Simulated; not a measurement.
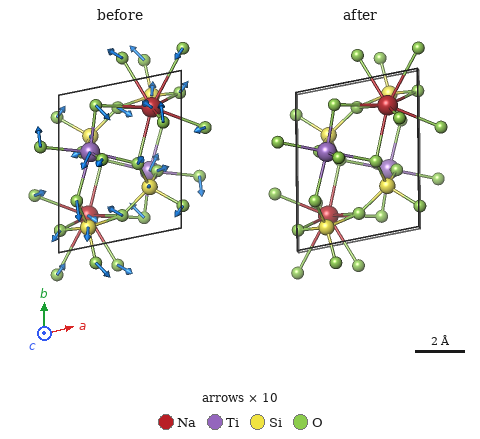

The structure of a crystal of NaTiSi2O6 (set up in P-1) before (left) and after (right) a relaxation, at one scale. The blue arrows give the displacements (the part carried along by the change of the cell is left out), magnified 10 times.

The picture is a ball-and-stick view of the cell of the calculation, seen along the c axis.

Computed with an electronic-structure code, DFT PBE+D3(BJ), scalar-relativistic, plane waves, PAW.

The input:
```yaml
crystal:
  lattice:
    - [5.2993, 0.0, 0.0]
    - [1.3875571048, 6.3907005438, 0.0]
    - [1.4060005494, 0.3185776133, 6.4406265813]
  atoms:
    - { symbol: Na, position: [0.7579, 0.8034, 0.6992] }
    - { symbol: Na, position: [0.2421, 0.1966, 0.3008] }
    - { symbol: Ti, position: [0.2571, 0.5979, 0.90436], spin: 0.71 }
    - { symbol: Ti, position: [0.7429, 0.4021, 0.09564], spin: 0.71 }
    - { symbol: Si, position: [0.7417, 0.3002, 0.6149] }
    - { symbol: Si, position: [0.2583, 0.6998, 0.3851] }
    - { symbol: Si, position: [0.2409, 0.1223, 0.7951] }
    - { symbol: Si, position: [0.7591, 0.8777, 0.2049] }
    - { symbol: O, position: [0.8053, 0.3932, 0.3832] }
    - { symbol: O, position: [0.1947, 0.6068, 0.6168] }
    - { symbol: O, position: [0.6455, 0.4644, 0.8] }
    - { symbol: O, position: [0.3545, 0.5356, 0.2] }
    - { symbol: O, position: [0.5181, 0.1547, 0.6409] }
    - { symbol: O, position: [0.4819, 0.8453, 0.3591] }
    - { symbol: O, position: [0.0128, 0.1391, 0.6579] }
    - { symbol: O, position: [0.9872, 0.8609, 0.3421] }
    - { symbol: O, position: [0.1481, 0.3055, 0.9607] }
    - { symbol: O, position: [0.8519, 0.6945, 0.0393] }
    - { symbol: O, position: [0.3031, 0.8875, 0.8932] }
    - { symbol: O, position: [0.6969, 0.1125, 0.1068] }
basis:
  ecutwfc: 420
kpoints:
  mp_grid: { grid: [6, 6, 6] }
hamiltonian:
  xc: pbe
  dispersion: d3bj
scf:
  occupations: { method: gaussian, width: 0.1 }
output:
  forces: true
  stress: true
  eigenvalues: true
  populations: true
magnetization:
  spin_polarized: true
relax:
  adjacent_minimum: "off"
  f_tol: 0.02
  max_steps: 70
  cell: { stress_tol: 0.1 }
```

Run as
```bash
dft run input.yaml --threads 4 --pin off --max-ram 9216MiB --backend cpu --events-out ev --progress --plain --runs-dir out
```

Q: What changed between the two?

A: The run was cut off at its time limit before it had confirmed the relaxation, so the last structure need not be the relaxed one. Over 7 accepted moves (8 points after the start) the energy falls by 0.234 eV per cell of the calculation. Largest force component: 0.53 eV/Å at the start, 0.01 eV/Å at the end. The pressure goes from 3.09 to 0.02 GPa. The SCF was repeated once at an unchanged geometry on a basis and grid sized afresh for the cell, which shifted the energy by 1.0 meV per cell of the calculation at most. The largest moves relative to the cell, 0.099 Å, are those of O17 and O18. O17 goes roughly along [0 −2 1]. By element the largest moves are O 0.099 Å, Ti 0.092 Å, Na 0.075 Å, Si 0.071 Å. The drawn cell changes as follows: a 5.299 → 5.247 Å (−1.0 %), b 6.540 → 6.575 Å (+0.5 %), c 6.600 → 6.575 Å (−0.4 %), α 84.7° → 83.2°, β 77.7° → 78.4°, γ 77.8° → 78.4°; the volume changes by −0.6 %. Near-neighbour distances that change, for instance: Na1–O14 2.893 → 2.705 Å, Ti3–Ti4 3.221 → 3.036 Å, Na1–O15 2.777 → 2.706 Å, Na1–O19 2.450 → 2.386 Å. Among the angles between lasting bonds that change: O12–Ti4–O17 171.6° → 179.5°, O17–Ti4–O18 80.4° → 87.4°, Ti3–O18–Ti4 99.6° → 92.6°. The space group (tolerance 0.01 Å) goes from P-1 (No. 2) to C2/c (No. 15). The run took 28 min on 4 threads of Arm Neoverse N1 (shared host), peak memory 2.9 GiB.
